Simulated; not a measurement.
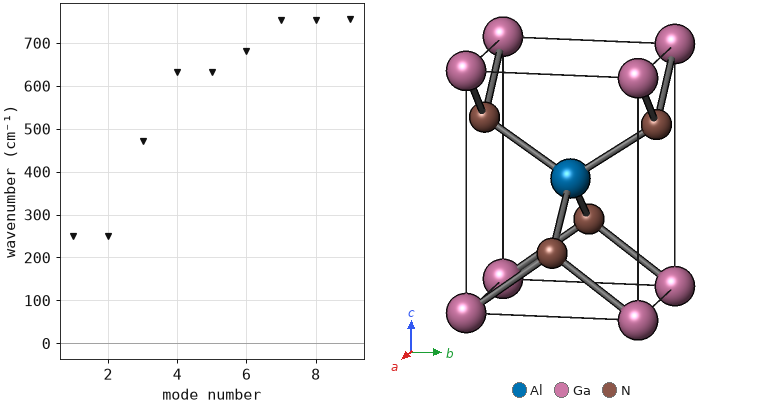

The figure shows the zone-centre optical phonon frequencies (the three acoustic modes are left out) for AlGaN₂, space group P-4m2 (No. 115). The conventional cell is drawn beside the plot.

Starting cell:
```yaml
crystal:
  lattice:
    - [3.06875, 0.00000, 0.00000]
    - [0.00000, 3.06875, 0.00000]
    - [0.00000, 0.00000, 4.31213]
  atoms:
    - { symbol: Al, position: [0.50000, 0.50000, 0.50000] }
    - { symbol: Ga, position: [0.00000, 0.00000, 0.00000] }
    - { symbol: N, position: [0.50000, 0.00000, 0.73813] }
    - { symbol: N, position: [0.00000, 0.50000, 0.26187] }
```

Computed with an electronic-structure code: harmonic phonon frequencies at the zone centre with atoms at rest in the given cell, without the long-range term of polar modes, the three translations left out, imaginary frequencies are negative; plane waves with PAW datasets, Γ-centred k mesh. Level: PBE, no spin polarisation.

| setting | value |
| --- | --- |
| wave cutoff | 420 eV |
| k mesh | 8×8×6 |
| occupations | fixed |
| pressure | 22 GPa |
| phonon method | linear response |

This calculation gives: highest mode 755.1 cm⁻¹ and lowest optical mode 251.2 cm⁻¹.

Now the cell is expanded by 7.5 % in volume, to 10.91 Å³/atom, with shape and atoms relaxed (pressure 5 GPa against 22). Predict the effect.

The highest mode falls from 755.1 to 693.2 cm⁻¹ (−8.2 %) and the lowest optical mode hardly changes (251.2 and 251.3 cm⁻¹). The shift of the highest mode amounts to a Grüneisen parameter of 1.18.

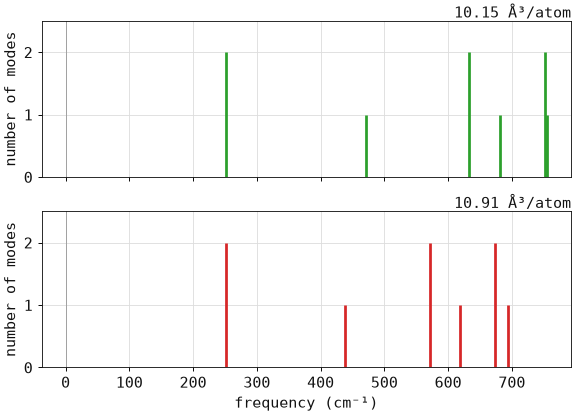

The two results together.

For both, limits of the calculation: response not fully shown to be converged on the k mesh.

Time and hardware: of two timed runs behind this (PBE phonon), the shorter took 1.7 min of wall time and the longer 2 min, on one thread of Intel Xeon Platinum 8375C (Ice Lake). Launch command: `dft run input.yaml --threads 1 --pin off --max-ram 3072MiB --backend cpu --events-out ev --progress --plain --runs-dir out`. The hosts were shared with other jobs. The program was a development build.
